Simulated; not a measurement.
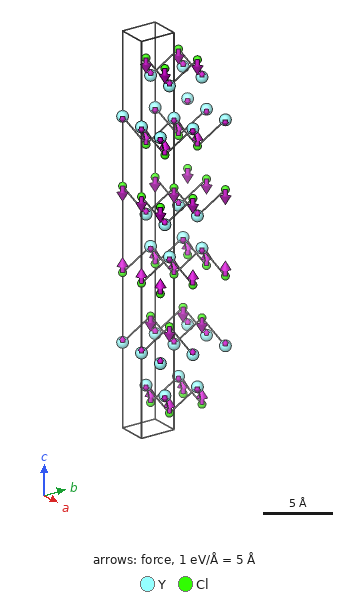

Starting geometry of a crystal of YCl (set up in R-3m) with the computed forces as purple arrows. A ball-and-stick model of the conventional cell (3 times the calculation's cell), repeated 2 × 2 × 1 with one cell outlined, seen slightly off an axis. Lengths and directions refer to the drawn axes.

Case: volume × 1.10, shape and atoms relaxed.

These are results of DFT PBE+D3(BJ), scalar-relativistic, plane waves, PAW, not measurements. Settings: plane-wave cutoff 420 eV; k-point mesh 12 × 12 × 12; occupations gaussian; smearing width 0.1 eV; no spin polarisation; cell relaxed at fixed volume; force threshold 0.01 eV/Å; at most 30 steps.

Is this structure relaxed? If not, where do the atoms go?

Answer. It isn't relaxed: the largest force vector, on Cl atoms, is 0.24 eV/Å. The final displacements follow the starting forces only in part (cosine between the two patterns 0.69). The largest moves relative to the cell, 0.11 Å, are those of Cl atoms. By element the largest moves are Cl 0.11 Å, Y 0.05 Å. The drawn cell changes at constant volume: a = b 3.769 → 3.728 Å (−1.1 %), c 29.487 → 30.137 Å (+2.2 %). Some distances before and after: Y–Y 3.603 → 3.564 Å, Cl–Y 2.809 → 2.777 Å. The space group stays R-3m (No. 166). After 4 accepted moves (6 points after the start) the energy has fallen by 4.6 meV per atom. Largest force component: 0.24 eV/Å at the start, 0.0032 eV/Å at the end. Pressure: −2.41 GPa at the start and −1.04 GPa at the end. The line search rejected the trial step at point 1 of the run, counted from 0. The SCF was repeated once at an unchanged geometry on a basis and grid sized afresh for the cell, which shifted the energy by less than 0.05 meV per atom at most.

Timing: the PBE+D3(BJ) fixed-volume relaxation behind this (4 atoms in its input) took 3.4 min (wall time) on one thread of Arm Neoverse V1, with a peak memory of 0.67 GiB. The command was `dft run input.yaml --threads 1 --pin off --max-ram 2560MiB --backend cpu --events-out ev --progress --plain --runs-dir out`. The host was shared, so the time is rough. The program was a development build.
